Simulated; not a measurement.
Al$_{2}$InGa$_{4}$N$_{8}$: nudged elastic band (part 1 of 7)

The run: nudged elastic band of Al$_{2}$InGa$_{4}$N$_{8}$ (defect cell, 15 atoms in the cell). Method and program: DFT PBE, scalar-relativistic, plane waves, PAW, spin-polarised.

The structure derives from a Materials Project entry. It belongs to a series of runs on one base structure; here: climbing-image band for the jump of In by 3.17 A. Figures and captions count atoms from 1; the log counts them from 0 in places.

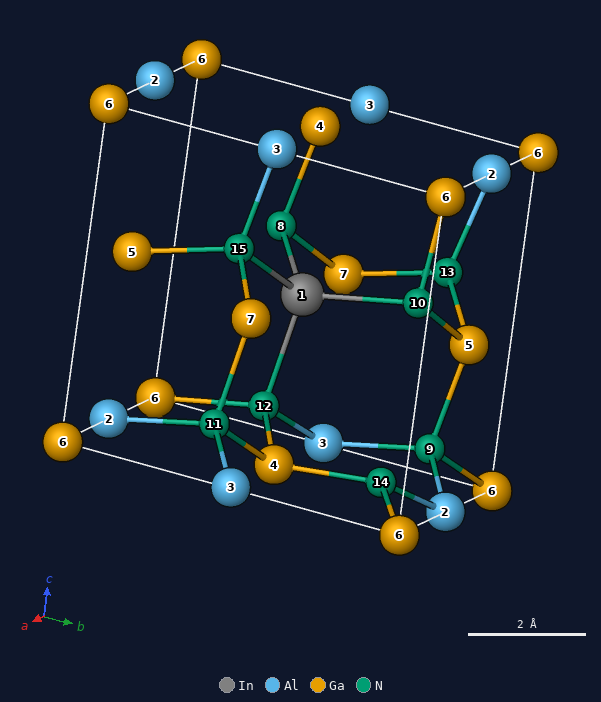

Fig. 1: The input geometry (ball-and-stick view of the cell of the calculation, seen slightly off an axis; atoms are numbered from 1 in the order of the input).

## Input
```yaml
crystal:
  lattice:
    - [3.1682734759, 3.1682734759, -4.4631407588]
    - [-3.1682734759, 3.1682734759, 4.4631407588]
    - [3.1682734759, -3.1682734759, 4.4631407588]
  atoms:
    - { symbol: In, position: [0.5, 0.5093155224, 0.5093155224] }
    - { symbol: Al, position: [0.5, 0.0032965148, 0.0032965148] }
    - { symbol: Al, position: [0.0, 0.5034860041, 0.0034860041] }
    - { symbol: Ga, position: [0.4946301892, 0.4932541655, 0.0015859279] }
    - { symbol: Ga, position: [0.5053698108, 0.0069557387, 0.4986239763] }
    - { symbol: Ga, position: [0.0083317624, 0.0069557387, 0.0015859279] }
    - { symbol: Ga, position: [-0.0083317624, 0.4932541655, 0.4986239763] }
    - { symbol: "N", position: [0.2193983169, 0.3520220919, 0.632623775], spin: 0.14 }
    - { symbol: "N", position: [0.2515722043, 0.8725164965, 0.1209442922] }
    - { symbol: "N", position: [0.7806016831, 0.9132254582, 0.632623775], spin: 0.14 }
    - { symbol: "N", position: [0.7484277957, 0.3693720879, 0.1209442922] }
    - { symbol: "N", position: [0.2325893128, 0.3764520571, 0.1090413699] }
    - { symbol: "N", position: [0.2814821664, 0.8617209507, 0.6432031171], spin: 0.46 }
    - { symbol: "N", position: [0.7185178336, 0.8617209507, 0.0802387843], spin: 0.46 }
    - { symbol: "N", position: [0.7674106872, 0.3764520571, 0.6438627444] }
basis:
  ecutwfc: 420
  xc_grid: 2
kpoints:
  mp_grid: { grid: [3, 3, 3], shift: [0.0, 0.0, 0.0] }
hamiltonian:
  xc: pbe
scf:
  occupations: { method: gaussian, width: 0.02 }
output:
  forces: true
magnetization:
  spin_polarized: true
neb:
  images: 5
  f_tol: 0.05
  max_iterations: 70
  order_check: false
  final_atoms:
    - { symbol: In, position: [0.0, 0.0093164166, 0.5093164166] }
    - { symbol: Al, position: [0.5, 0.0034856024, 0.0034856024] }
    - { symbol: Al, position: [0.0, 0.5032882793, 0.0032882793] }
    - { symbol: Ga, position: [0.5083381495, 0.5069594734, 0.0015897342] }
    - { symbol: Ga, position: [0.4916618505, -0.0067484153, 0.4986213239] }
    - { symbol: Ga, position: [-0.0053697392, -0.0067484153, 0.0015897342] }
    - { symbol: Ga, position: [0.0053697392, 0.5069594734, 0.4986213239] }
    - { symbol: "N", position: [0.2805990917, 0.4132243789, 0.6326252872] }
    - { symbol: "N", position: [0.2484180355, 0.8693646274, 0.1209465919] }
    - { symbol: "N", position: [0.7194009083, 0.8520261956, 0.6326252872] }
    - { symbol: "N", position: [0.7515819645, 0.3725285564, 0.1209465919] }
    - { symbol: "N", position: [0.2185249276, 0.3617194871, 0.0802444147] }
    - { symbol: "N", position: [0.2674136349, 0.8764524266, 0.6438660615] }
    - { symbol: "N", position: [0.7325863651, 0.8764524266, 0.1090387917] }
    - { symbol: "N", position: [0.7814750724, 0.3617194871, 0.6431945594] }
```

Command:
```bash
dft run input.yaml --threads 4 --pin off --max-ram 10240MiB --backend cpu --events-out ev --progress --plain --runs-dir out
```

## Output
```
Warning: neb: disabling space-group detection — the band's intermediate images generally break the endpoint symmetry, so no spatial operation reduces the k-mesh or symmetrises the density, except that a semilocal band can use its path's symmetry ahead of convergence; time reversal is kept, so that k and −k are solved as one point where they differ and the mesh holds both, and exact exchange and, on two spinor components, a DFT+U term hold to it where the run has them: on two components no moment then forms, and a state that bears one, which a typed moment (crystal.atoms[].spin; refused beside efield: under a hybrid functional) reaches, can lie lower, under hf by electronvolts; crystal.symmetry.detect: false (a key that needs symmetry detection or time reversal refuses this as the deck is read) with time_reversal: false beside it drops time reversal too
Engine: dft, x86_64-unknown-linux-gnu
Pseudopotentials: kind: paw
Pseudopotential: In, paw, valence charge 13, recommended cutoff 420 eV (normal), In.paw
Pseudopotential: Al, paw, valence charge 3, recommended cutoff 420 eV (normal), Al.paw
Pseudopotential: Ga, paw, valence charge 13, recommended cutoff 420 eV (normal), Ga.paw
Pseudopotential: N, paw, valence charge 5, recommended cutoff 420 eV (normal), N.paw
Functional definition: PBE
  parameter kappa = 0.804
  parameter beta = 0.06672455060314922
  exchange = pbe_x(kappa = kappa, mu = beta*pi^2/3)
  correlation = pbe_c(beta = beta)
parallel-image band execution: 4 concurrent image workers
NEB image 0
Crystal: 15 atoms, lattice volume = 179.203 Å³
Basis set: ecut = 420 eV, 3495 PW (Γ), exchange–correlation on 90×90×90 points (8 copies of the dense FFT grid, shifted against one another)
Bands: 72, of which v1, the nominal top of the filled ones, is band 56 counted from 1 (55 counted from 0)
Symmetry: 1 space group operations
k-points: 14 of 27 (time reversal used)
Non-local potential: In, projectors of the file, l = 0: 2, l = 1: 2, l = 2: 2, l = 3: 2
Non-local potential: Al, projectors of the file, l = 0: 2, l = 1: 2, l = 2: 1
Non-local potential: Ga, projectors of the file, l = 0: 2, l = 1: 2, l = 2: 3, l = 3: 1
Non-local potential: N, projectors of the file, l = 0: 2, l = 1: 2, l = 2: 1
PAW form: soft (Blöchl's): semilocal exchange-correlation on the pseudo side does not see the compensation charge
PAW one-centre angular grid: In, 590 points (default); XC on 64 Gauss nodes
PAW one-centre angular grid: Al, 110 points (default); XC on 64 Gauss nodes
PAW one-centre angular grid: Ga, 590 points (default); XC on 64 Gauss nodes
PAW one-centre angular grid: N, 110 points (default); XC on 64 Gauss nodes
Initial density: superposition of atomic densities (chi_scale 0.1, normalization cell, long waves kept (reshape's long-wave potential 0.07 eV rms))
Starting moments: Σ|m| = 1.2 μB on 4 of 15 sites
Initial wavefunctions: pseudopotential atomic-orbital guess
Functional: x = pbe(κ = 0.804, μ = 0.2195149727645171), c = pbe(β = 0.06672455060314922)
SCF iter   1: F=—  HF=-24884.202191 eV  |F-HF|=—  |Δ(HF+E_count)|=         —  Δρ=5.55e-2 (↑5.26e-2 ↓5.55e-2)  dr2=2.02e1  dr2_m=1.27e-1  M=1.074 μB ∫|m|=1.170 μB  β_m=0.30  ethr=3.10e-3  ⟨swp⟩=6.1  Hψ=7454  notcnv=0  defer=88
preconditioner: auto → Resta (q_TF=auto, 2.519 Å⁻¹)  ε∞=4.3  [insulator: Δε(μ)=0.019 eV  Ē_g=16.175 eV  σ=0.020 eV  W_gap=0.50  n_scr=58 (ndim 8)  ℏωp=29.2 eV  f_vac=0.001  D(μ)=12.65/eV (n_scr^D=136)  ε∞_Penn≈4.3]
spin=Collinear: Resta preconditioning applied to the charge; magnetization (m = ρ↑ − ρ↓) channel mixes plain (no charge-response kernel on spin).
SCF iter   2: F=—  HF=-24880.119299 eV  |F-HF|=—  |Δ(HF+E_count)|=    4.08e0  Δρ=3.19e-2 (↑2.88e-2 ↓3.19e-2)  dr2=5.85e0  dr2_m=5.86e-2  M=1.074 μB ∫|m|=1.173 μB  β_m=0.30  ethr=3.10e-3  ⟨swp⟩=2.2  Hψ=4076  notcnv=0  defer=284
preconditioner: auto → Kerker (q_TF=auto, 2.519 Å⁻¹)  [metal: Δε(μ)=0.011 eV  Ē_g=15.990 eV  σ=0.020 eV  W_gap=0.31  n_scr=58 (ndim 8)  ℏωp=29.2 eV  f_vac=0.001  D(μ)=12.87/eV (n_scr^D=136)]
spin=Collinear: Kerker preconditioning applied to the charge; magnetization (m = ρ↑ − ρ↓) channel mixes plain (no charge-response kernel on spin).
SCF iter   3: F=—  HF=-24878.778826 eV  |F-HF|=—  |Δ(HF+E_count)|=    1.34e0  Δρ=1.60e-2 (↑1.52e-2 ↓1.60e-2)  dr2=9.94e-1  dr2_m=4.58e-2  M=1.074 μB ∫|m|=1.240 μB  β_m=1.00  ethr=3.10e-3  ⟨swp⟩=2.3  Hψ=3047  notcnv=0  defer=284
SCF iter   4: F=—  HF=-24878.696432 eV  |F-HF|=—  |Δ(HF+E_count)|=   8.24e-2  Δρ=9.79e-3 (↑9.58e-3 ↓9.79e-3)  dr2=4.60e-1  dr2_m=3.97e-3  M=1.074 μB ∫|m|=1.309 μB  β_m=0.30  ethr=8.96e-4  ⟨swp⟩=2.1  Hψ=2506  notcnv=0  defer=276
SCF iter   5: F=—  HF=-24878.645970 eV  |F-HF|=—  |Δ(HF+E_count)|=   5.05e-2  Δρ=3.59e-3 (↑3.58e-3 ↓3.59e-3)  dr2=8.37e-2  dr2_m=2.35e-3  M=1.074 μB ∫|m|=1.308 μB  β_m=0.30  ethr=4.15e-4  ⟨swp⟩=2.9  Hψ=3308  notcnv=0  defer=276
SCF iter   6: F=—  HF=-24878.660336 eV  |F-HF|=—  |Δ(HF+E_count)|=   1.44e-2  Δρ=3.85e-3 (↑3.85e-3 ↓1.65e-3)  dr2=4.30e-2  dr2_m=4.79e-3  M=1.074 μB ∫|m|=1.359 μB  β_m=0.30  ethr=7.54e-5  ⟨swp⟩=2.0  Hψ=2633  notcnv=0  defer=276
SCF iter   7: F=—  HF=-24878.662076 eV  |F-HF|=—  |Δ(HF+E_count)|=   1.74e-3  Δρ=2.43e-3 (↑2.43e-3 ↓1.31e-3)  dr2=1.15e-2  dr2_m=3.05e-3  M=1.077 μB ∫|m|=1.363 μB  β_m=0.30  ethr=3.87e-5  ⟨swp⟩=2.0  Hψ=1991  notcnv=0  defer=276
SCF iter   8: F=—  HF=-24878.665181 eV  |F-HF|=—  |Δ(HF+E_count)|=   3.11e-3  Δρ=1.72e-3 (↑8.58e-4 ↓1.72e-3)  dr2=5.70e-3  dr2_m=2.16e-3  M=1.110 μB ∫|m|=1.380 μB  β_m=0.30  ethr=1.03e-5  ⟨swp⟩=2.0  Hψ=3090  notcnv=0  defer=276
SCF iter   9: F=—  HF=-24878.666219 eV  |F-HF|=—  |Δ(HF+E_count)|=   1.04e-3  Δρ=1.25e-3 (↑1.11e-3 ↓1.25e-3)  dr2=7.88e-4  dr2_m=2.17e-3  M=1.127 μB ∫|m|=1.403 μB  β_m=0.30  ethr=5.14e-6  ⟨swp⟩=2.0  Hψ=2002  notcnv=0  defer=276
SCF iter  10: F=—  HF=-24878.667600 eV  |F-HF|=—  |Δ(HF+E_count)|=   1.38e-3  Δρ=1.55e-3 (↑1.21e-3 ↓1.55e-3)  dr2=1.06e-3  dr2_m=3.06e-3  M=1.184 μB ∫|m|=1.447 μB  β_m=1.00  ethr=7.10e-7  ⟨swp⟩=2.0  Hψ=2797  notcnv=0  defer=276
SCF iter  11: F=—  HF=-24878.672526 eV  |F-HF|=—  |Δ(HF+E_count)|=   4.93e-3  Δρ=2.22e-3 (↑1.95e-3 ↓2.22e-3)  dr2=3.57e-3  dr2_m=6.68e-3  M=1.365 μB ∫|m|=1.596 μB  β_m=1.00  ethr=7.10e-7  ⟨swp⟩=2.0  Hψ=3365  notcnv=0  defer=276
SCF iter  12: F=—  HF=-24878.677901 eV  |F-HF|=—  |Δ(HF+E_count)|=   5.38e-3  Δρ=1.13e-3 (↑8.13e-4 ↓1.13e-3)  dr2=6.22e-3  dr2_m=6.86e-4  M=1.370 μB ∫|m|=1.646 μB  β_m=1.00  ethr=7.10e-7  ⟨swp⟩=2.1  Hψ=3489  notcnv=0  defer=278
SCF iter  13: F=—  HF=-24878.678965 eV  |F-HF|=—  |Δ(HF+E_count)|=   1.06e-3  Δρ=7.69e-4 (↑7.69e-4 ↓6.46e-4)  dr2=3.58e-3  dr2_m=1.48e-4  M=1.370 μB ∫|m|=1.669 μB  β_m=0.30  ethr=7.10e-7  ⟨swp⟩=2.0  Hψ=3344  notcnv=0  defer=278
Mixer restart at iter 13: flushing history
spin-set hold released at iteration 13 (site moments contracting): the magnetisation degrees of freedom join the quasi-Newton model from the next iteration; the mixer history was flushed
SCF iter  14: F=—  HF=-24878.679600 eV  |F-HF|=—  |Δ(HF+E_count)|=   6.35e-4  Δρ=4.95e-4 (↑4.95e-4 ↓3.57e-4)  dr2=9.94e-4  dr2_m=9.57e-5  M=1.370 μB ∫|m|=1.671 μB  β_m=0.50  ethr=7.10e-7  ⟨swp⟩=2.0  Hψ=2209  notcnv=0  defer=278
SCF iter  15: F=—  HF=-24878.680456 eV  |F-HF|=—  |Δ(HF+E_count)|=   8.56e-4  Δρ=2.17e-4 (↑2.17e-4 ↓1.95e-4)  dr2=3.54e-4  dr2_m=3.27e-5  M=1.370 μB ∫|m|=1.678 μB  β_m=0.60  ethr=7.10e-7  ⟨swp⟩=2.0  Hψ=2774  notcnv=0  defer=278
SCF iter  16: F=—  HF=-24878.680536 eV  |F-HF|=—  |Δ(HF+E_count)|=   8.07e-5  Δρ=1.40e-4 (↑1.40e-4 ↓9.99e-5)  dr2=1.23e-4  dr2_m=6.60e-6  M=1.370 μB ∫|m|=1.684 μB  β_m=0.63  ethr=3.19e-7  ⟨swp⟩=2.0  Hψ=2133  notcnv=0  defer=278
SCF iter  17: F=—  HF=-24878.680536 eV  |F-HF|=—  |Δ(HF+E_count)|=   6.69e-7  Δρ=1.07e-4 (↑1.07e-4 ↓8.11e-5)  dr2=8.53e-5  dr2_m=2.18e-6  M=1.370 μB ∫|m|=1.686 μB  β_m=0.63  ethr=1.11e-7  ⟨swp⟩=2.0  Hψ=1981  notcnv=0  defer=278
SCF iter  18: F=—  HF=-24878.680624 eV  |F-HF|=—  |Δ(HF+E_count)|=   8.85e-5  Δρ=4.34e-5 (↑3.54e-5 ↓4.34e-5)  dr2=2.32e-5  dr2_m=2.41e-7  M=1.370 μB ∫|m|=1.687 μB  β_m=0.63  ethr=7.69e-8  ⟨swp⟩=1.6  Hψ=2028  notcnv=0  defer=278
SCF iter  19: F=—  HF=-24878.680625 eV  |F-HF|=—  |Δ(HF+E_count)|=   2.30e-7  Δρ=1.50e-5 (↑1.50e-5 ↓1.35e-5)  dr2=3.59e-6  dr2_m=7.46e-8  M=1.370 μB ∫|m|=1.688 μB  β_m=0.81  ethr=2.09e-8  ⟨swp⟩=1.9  Hψ=1977  notcnv=0  defer=278
SCF iter  20: F=—  HF=-24878.680625 eV  |F-HF|=—  |Δ(HF+E_count)|=   6.50e-7  Δρ=5.54e-6 (↑5.54e-6 ↓5.49e-6)  dr2=4.04e-7  dr2_m=1.19e-8  M=1.370 μB ∫|m|=1.688 μB  β_m=0.83  ethr=3.23e-9  ⟨swp⟩=2.0  Hψ=2342  notcnv=0  defer=278
iter 21 did not close the SCF: its close was put off for a magnetic moment that had not settled (scf_convergence_deferred on its scf_iter line)
SCF iter  21: F=-24878.680625 eV  HF=-24878.680625 eV  |F-HF|=4.45e-8  |Δ(HF+E_count)|=   4.22e-8  Δρ=3.11e-6 (↑3.11e-6 ↓2.68e-6)  dr2=6.16e-8  dr2_m=5.99e-9  M=1.370 μB ∫|m|=1.688 μB  β_m=0.81  ethr=9.01e-11  ⟨swp⟩=2.0  Hψ=6826  notcnv=0
iter 22 did not close the SCF: its close was put off for a magnetic moment that had not settled (scf_convergence_deferred on its scf_iter line)
SCF iter  22: F=-24878.680625 eV  HF=-24878.680625 eV  |F-HF|=8.58e-9  |Δ(HF+E_count)|=  2.98e-10  Δρ=3.00e-6 (↑3.00e-6 ↓2.03e-6)  dr2=1.71e-8  dr2_m=7.12e-9  M=1.370 μB ∫|m|=1.688 μB  β_m=0.85  ethr=5.55e-11  ⟨swp⟩=2.0  Hψ=6398  notcnv=0
iter 23 did not close the SCF: its close was put off for a magnetic moment that had not settled (scf_convergence_deferred on its scf_iter line)
SCF iter  23: F=-24878.680625 eV  HF=-24878.680625 eV  |F-HF|=2.39e-9  |Δ(HF+E_count)|=   8.20e-9  Δρ=3.18e-6 (↑3.18e-6 ↓1.74e-6)  dr2=1.02e-8  dr2_m=8.77e-9  M=1.370 μB ∫|m|=1.688 μB  β_m=0.92  ethr=1.54e-11  ⟨swp⟩=1.0  Hψ=5419  notcnv=0
iter 24 did not close the SCF: its close was put off for a magnetic moment that had not settled (scf_convergence_deferred on its scf_iter line)
SCF iter  24: F=-24878.680625 eV  HF=-24878.680625 eV  |F-HF|=1.72e-9  |Δ(HF+E_count)|=   2.60e-8  Δρ=4.31e-6 (↑4.31e-6 ↓2.29e-6)  dr2=1.54e-8  dr2_m=1.61e-8  M=1.370 μB ∫|m|=1.688 μB  β_m=0.96  ethr=9.15e-12  ⟨swp⟩=1.0  Hψ=5425  notcnv=0
iter 25 did not close the SCF: its close was put off for a magnetic moment that had not settled (scf_convergence_deferred on its scf_iter line)
SCF iter  25: F=-24878.680625 eV  HF=-24878.680625 eV  |F-HF|=4.05e-9  |Δ(HF+E_count)|=   3.28e-8  Δρ=4.80e-6 (↑4.80e-6 ↓3.22e-6)  dr2=1.45e-8  dr2_m=2.39e-8  M=1.370 μB ∫|m|=1.688 μB  β_m=0.98  ethr=9.15e-12  ⟨swp⟩=1.0  Hψ=5423  notcnv=0
iter 26 did not close the SCF: its close was put off for a magnetic moment that had not settled (scf_convergence_deferred on its scf_iter line)
SCF iter  26: F=-24878.680625 eV  HF=-24878.680625 eV  |F-HF|=2.31e-8  |Δ(HF+E_count)|=   5.95e-8  Δρ=5.41e-6 (↑5.41e-6 ↓4.43e-6)  dr2=5.42e-9  dr2_m=3.84e-8  M=1.370 μB ∫|m|=1.688 μB  β_m=0.99  ethr=9.15e-12  ⟨swp⟩=1.2  Hψ=5453  notcnv=0
iter 27 did not close the SCF: its close was put off for a magnetic moment that had not settled (scf_convergence_deferred on its scf_iter line)
SCF iter  27: F=-24878.680625 eV  HF=-24878.680625 eV  |F-HF|=8.99e-9  |Δ(HF+E_count)|=   4.80e-8  Δρ=4.33e-6 (↑3.44e-6 ↓4.33e-6)  dr2=9.02e-9  dr2_m=2.37e-8  M=1.370 μB ∫|m|=1.688 μB  β_m=1.00  ethr=4.88e-12  ⟨swp⟩=1.0  Hψ=5437  notcnv=0
iter 28 did not close the SCF: its close was put off for a magnetic moment that had not settled (scf_convergence_deferred on its scf_iter line)
SCF iter  28: F=-24878.680625 eV  HF=-24878.680625 eV  |F-HF|=1.14e-8  |Δ(HF+E_count)|=   1.01e-8  Δρ=5.07e-6 (↑5.07e-6 ↓2.80e-6)  dr2=7.64e-9  dr2_m=2.52e-8  M=1.370 μB ∫|m|=1.688 μB  β_m=1.00  ethr=4.88e-12  ⟨swp⟩=1.0  Hψ=5058  notcnv=0
iter 29 did not close the SCF: its close was put off for a magnetic moment that had not settled (scf_convergence_deferred on its scf_iter line)
SCF iter  29: F=-24878.680625 eV  HF=-24878.680625 eV  |F-HF|=1.46e-10  |Δ(HF+E_count)|=   7.39e-8  Δρ=2.39e-6 (↑2.39e-6 ↓1.19e-6)  dr2=3.81e-9  dr2_m=4.96e-9  M=1.370 μB ∫|m|=1.688 μB  β_m=1.00  ethr=4.88e-12  ⟨swp⟩=1.0  Hψ=5915  notcnv=0
SCF iter  30: F=-24878.680625 eV  HF=-24878.680625 eV  |F-HF|=1.42e-10  |Δ(HF+E_count)|=   1.62e-8  Δρ=7.30e-7 (↑7.30e-7 ↓4.06e-7)  dr2=6.01e-10  dr2_m=4.66e-10  M=1.370 μB ∫|m|=1.688 μB  ethr=3.44e-12  ⟨swp⟩=1.0  Hψ=5723  notcnv=0
The SCF converged. Along the directions that its mixing steps explored, a Ritz value of the dielectric operator 1 − χ₀K read negative at each of the last 4 readings (its real part and the size of its imaginary part sum to between -0.18 and -0.15).
SCF 1 converged in 30 iterations: F = -24878.680625 eV  dr2 = 6.01e-10
  greatest PAW one-centre occupation: 0.995 electrons in one spin orbital (limit 2), on the Ga atom at site 3 (counted from 0), in its partial waves of l = 2
NSCF: frozen V_eff on 14 k-points
NEB image 6
```

Cost: a run of the PBE path search behind this (15 atoms in its input) needed 33 min of wall time on 4 threads of AMD EPYC 9R45 (Zen 5), with a peak memory of 2.5 GiB. The host was shared with other jobs. The program was a development build.
